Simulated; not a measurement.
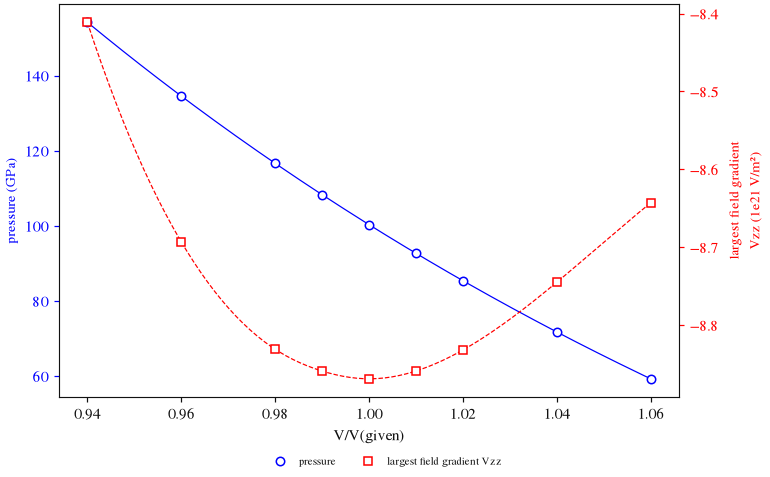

The plot gives the computed pressure and largest field gradient Vzz against V/V(given) for Re, space group P6_3/mmc (No. 194).

Cell as given: a = 2.603 Å, b = 2.603 Å, c = 4.162 Å, α = 90.00°, β = 90.00°, γ = 120.00°; 2 atoms.

Computed with an electronic-structure code: periodic Kohn-Sham DFT of a crystal at fixed atoms, scaled to the stated factor times the given cell; pressure positive in compression. Level: PBEsol.

method frozen-core PAW; relativity scalar; k mesh 18×18×10; occupations Fermi–Dirac; smearing width 0.05 eV; wave cutoff 420 eV; PAW set soft_2.

V(given) is 12.21 Å³/atom.

How does the pressure vary with V/V(given)?

It falls from 154.2 GPa at V/V(given) 0.94 to 59.3 GPa at 1.06.

Read off the course of the largest field gradient Vzz.

It goes from −8.411 1e21 V/m² at V/V(given) 0.94 to −8.643 1e21 V/m² at 1.06, not monotonically, with a low of −8.869 1e21 V/m² at 1.00.

Keep in mind: PAW files made with PBE; cell far from its zero-pressure volume; field gradient without spin-orbit coupling on heavy atoms; no gap: field gradients move with the k mesh; no spin-orbit coupling on heavy atoms; the volumes run don't bracket the minimum of the energy, so any equilibrium value is extrapolated; the atomic fractions, and in a volume scan the shape, are frozen while scaling, which makes layered, chain and framework solids too stiff.

Cost: 9 timed runs behind this (inputs of 2 atoms) needed 4.6 to 26 s of wall time each (median 5.5 s), on one thread of Intel Xeon Platinum 8375C (Ice Lake). Launch command: `dft run input.yaml --threads 1 --pin off --max-ram 3072MiB --backend cpu --events-out ev --progress --plain --runs-dir out`. The hosts were shared, and the program was a development build.
